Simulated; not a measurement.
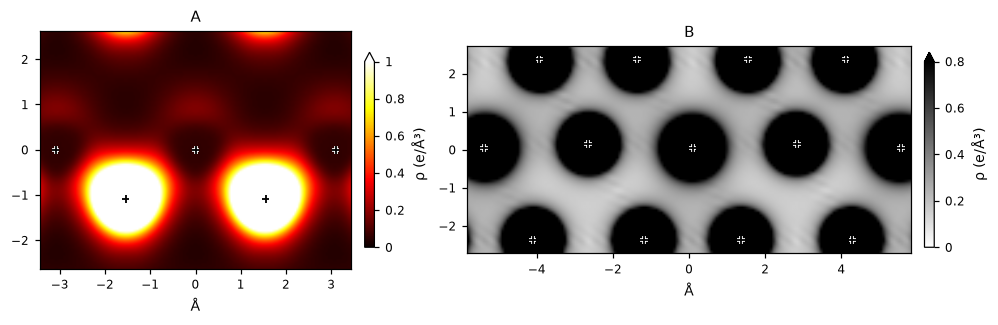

The valence pseudo-density of 2 systems, each on a plane through atoms (crosses mark nuclei in the plane).

All numbers below come from DFT r2SCAN, scalar-relativistic, plane waves, PAW.

System 1: Cu3Sn, the (001) plane of the conventional cell. Space group P6₃/mmc; a cell that goes back to a database of computed crystals (as listed there, or changed since), not necessarily the ambient phase; computed without spin polarisation.

```
Cu Sn
1.0
     5.48207    0.00000    0.00000
    -2.74104    4.74761    0.00000
     0.00000    0.00000    4.31358
Cu Sn
6 2
Direct
  0.15587 0.84413 0.75000
  0.31174 0.15587 0.25000
  0.84413 0.68826 0.25000
  0.15587 0.31174 0.75000
  0.68826 0.84413 0.75000
  0.84413 0.15587 0.25000
  0.33333 0.66667 0.25000
  0.66667 0.33333 0.75000
```

System 2: AlGaN2, the (010) plane of the conventional cell. Space group P-4m2; a structure from a database of computed crystals, not necessarily the ambient phase; changed on purpose from its base cell (strain -0.015 along x and y, +0.030 along z, atoms carried along).

```
CELL_PARAMETERS angstrom
3.09376 0.00000 0.00000
0.00000 3.09376 0.00000
0.00000 0.00000 4.55655
ATOMIC_POSITIONS crystal
Al 0.50000 0.50000 0.50000
Ga 0.00000 0.00000 0.00000
N 0.50000 0.00000 0.73826
N 0.00000 0.50000 0.26174
```

Match each panel to its system.

Panel A is system 2, AlGaN2: the plane holds Al and N. Al–N (1.89 Å): ρ at the midpoint is about 0.7 e/Å³. Panel B is system 1, Cu3Sn: the plane holds Cu and Sn. Cu–Cu (2.56 Å): ρ is about 0.29 e/Å³ halfway.

Wall times: r2SCAN single point (4 atoms), 26 s on one thread; r2SCAN cell relaxation (8 atoms), 5.1 min on 2 threads. They ran on Intel Xeon at 2.5 GHz (Skylake/Cascade Lake). Launch command of the longer: `dft run input.yaml --threads 2 --pin off --max-ram 5120MiB --backend cpu --events-out ev --progress --plain --runs-dir out`. The times give a sense of scale, and aren't a controlled comparison. The hosts were shared, and the program was a development build.
